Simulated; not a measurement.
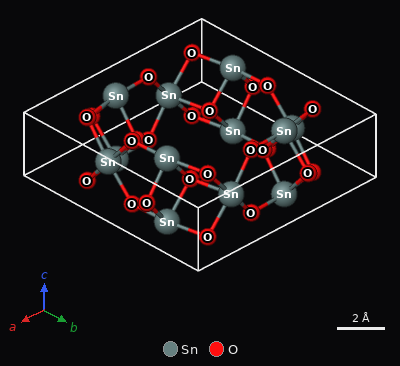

This is the input geometry for a relaxation of crystalline SnO2 (set up in I4/m). Style: ball-and-stick. Shown: the conventional cell (2 times the calculation's cell), from a free direction. Lengths and directions refer to the drawn axes.

The run lets cell and atoms move.

Theory: Kohn-Sham DFT of a periodic cell, PBEsol, built-in PAW.

Input file:
```yaml
crystal:
  lattice:
    - [-5.37331, 5.37331, 1.616233]
    - [5.37331, -5.37331, 1.616233]
    - [5.37331, 5.37331, -1.616233]
  atoms:
    - { symbol: Sn, position: [0.3510765, 0.8310675, 0.182144] }
    - { symbol: Sn, position: [0.8310675, 0.6489235, 0.479991] }
    - { symbol: Sn, position: [0.1689325, 0.3510765, 0.520009] }
    - { symbol: Sn, position: [0.6489235, 0.1689325, 0.817856] }
    - { symbol: O, position: [0.2056015, 0.1549285, 0.36053] }
    - { symbol: O, position: [0.8450715, 0.2056015, 0.050673] }
    - { symbol: O, position: [0.7943985, 0.8450715, 0.63947] }
    - { symbol: O, position: [0.1549285, 0.7943985, 0.949327] }
    - { symbol: O, position: [0.1610445, 0.5429605, 0.704005] }
    - { symbol: O, position: [0.5429605, 0.8389555, 0.381916] }
    - { symbol: O, position: [0.4570395, 0.1610445, 0.618084] }
    - { symbol: O, position: [0.8389555, 0.4570395, 0.295995] }
hamiltonian:
  xc: pbesol
  pseudopotentials: { kind: paw }
kpoints:
  mp_grid: { grid: [7, 7, 7] }
scf:
  occupations: { method: fermi_dirac, width: 0.05 }
output:
  forces: true
  stress: true
  eigenvalues: true
relax:
  f_tol: 0.01
  max_steps: 40
  cell: { stress_tol: 0.05 }
```

Launched with:
```bash
dft run input.yaml --threads 4 --pin off --max-ram 11264MiB --backend cpu --events-out ev --progress --plain --runs-dir out
```

### Predict the outcome.

The largest moves relative to the cell, 0.040 Å, are those of O atoms. By element the largest moves are O 0.040 Å, Sn 0.037 Å. Cell: a = b 10.747 → 10.682 Å (−0.6 %), c 3.232 → 3.197 Å (−1.1 %). Volume −2.3 %. Among the contacts that change: O–Sn 2.144 → 2.116 Å, O–Sn 2.112 → 2.084 Å, O–Sn 2.064 → 2.051 Å. Bond angles that change, for instance: O–Sn–O 171.8° → 169.1°, O–Sn–O 93.3° → 95.3°. The space group stays I4/m (No. 87). The energy falls by 0.110 eV per cell of the calculation in 6 accepted moves (8 points after the start). The largest force component goes from 0.42 to 0.00098 eV/Å. The pressure goes from −4.62 to −0.01 GPa. The SCF was repeated twice at an unchanged geometry on a basis and grid sized afresh for the cell, which shifted the energy by 16.4 meV per cell of the calculation at most.

The end point in the same view:

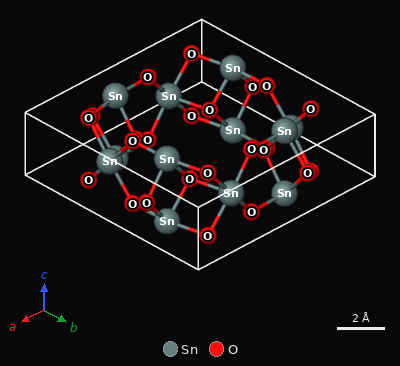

Timing: a run of the PBEsol cell relaxation behind this (12 atoms in its input) needed 1.8 min of wall time on 4 threads of Arm Neoverse V2, with a peak memory of 0.64 GiB. The host was shared, so the time is rough. The program was a development build.
